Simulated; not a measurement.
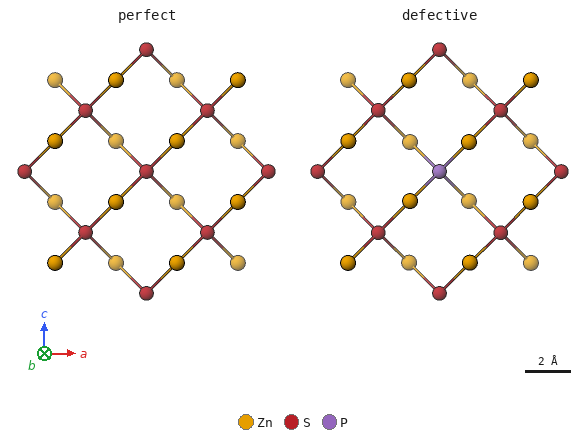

Left: perfect ZnS. Right: the same region with one point defect, after relaxing the atoms in a supercell of 32 sites. The picture is a ball-and-stick view of the atoms within 6.0 Å of one point, in a slice 3.4 Å thick across the line of sight, seen along the b axis.

Computed with DFT PBE, scalar-relativistic, plane waves, PAW. (plane-wave cutoff 420 eV; k-point mesh 1 × 1 × 1; occupations gaussian; smearing width 0.01 eV; no spin polarisation) The cell is small and the k-mesh coarse, so the numbers are rough. A uniform background neutralises the charged cell. The axes drawn are those of the host's conventional cell.

Question: What kind of defect was made?

Answer: A sulfur atom is replaced by phosphorus.

The charge state of the cell is −1.

Question: How does the lattice respond?

Answer: In the host the S atom has 4 Zn at 2.36 Å; the P atom ends with 4 Zn at 2.28 Å. Of the host's atoms, a zinc atom moves furthest from its site, by 0.08 Å.

Wall times with 32 atoms in the input, where recorded: PBE single point, 3 s; PBE relaxation, 8.8 s. They ran on 4 threads of Arm Neoverse V2. The times give a sense of scale, and aren't a controlled comparison. The machines were shared, and the program was a development build.
